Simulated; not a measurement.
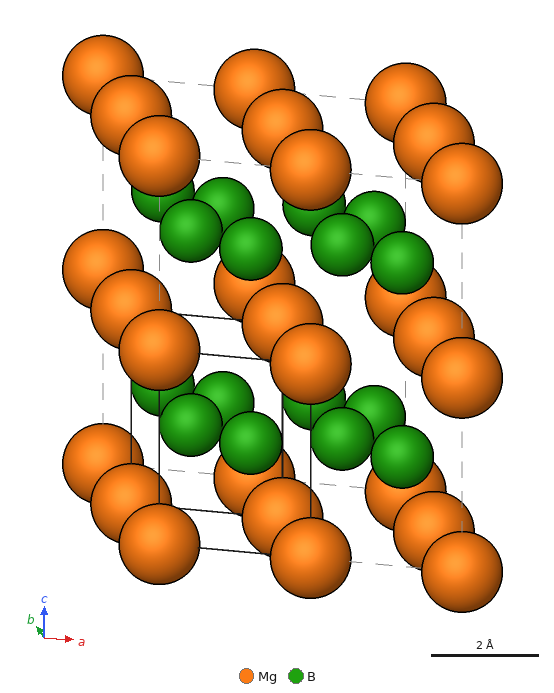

Structure drawing (spheres-only), viewed slightly off an axis. The solid box is one conventional unit cell, and 2×2×2 cells are shown.

Describe the crystal.

- The structure is one of MgB$_{2}$.
- Space group P6/mmm (No. 191), lattice primitive hexagonal.
- This arrangement goes by the name AlB₂ type.
- Counting shared atoms by their share gives 1 Mg, 2 B, or 3 atoms.
- Mg is coordinated by twelve B at about 2.6 Å. About every B there are six Mg and three B (about 2.6 Å to Mg, 1.7 Å to B).

Provenance: a structure as deposited in the Crystallography Open Database. The cell was then strained or its atoms displaced on purpose. It went into a calculation with the program.

Cost: the PBEsol single point behind this (3 atoms in its input) took 3.4 s on one thread (processor not recorded). The program was a development build.
